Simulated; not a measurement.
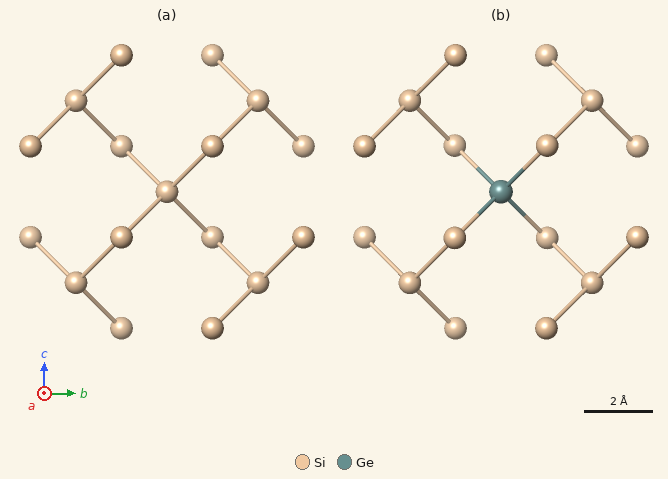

Left: perfect Si. Right: the same region with one point defect, after relaxing the atoms in a supercell of 54 sites. The picture is a ball-and-stick view of the atoms within 4.6 Å of one point, in a slice 4.2 Å thick across the line of sight, seen along the a axis.

Method: DFT, PBE, plane-wave PAW, default files, scalar-relativistic, frozen cores. (plane-wave cutoff 420 eV; k-point mesh 3 × 3 × 3; occupations fermi dirac; smearing width 0.01 eV; no spin polarisation) The axes drawn are those of the host's conventional cell.

### What kind of defect was made?

A silicon atom is replaced by germanium.

The charge state of the cell is 0.

### What does the relaxation do around it?

In the host the Si atom has 4 Si at 2.35 Å; the Ge atom ends with 4 Si at 2.39 Å. Of the host's atoms, a silicon atom moves furthest from its site, by 0.04 Å. Relaxing the atoms from the host's sites lowers the energy by 0.03 eV.

The run behind this (54 atoms in its input) took 2 min (wall time) on 4 threads of Arm Neoverse V1, with a peak memory of 3.5 GiB. The machine was shared, so the time is rough. The program was a development build.
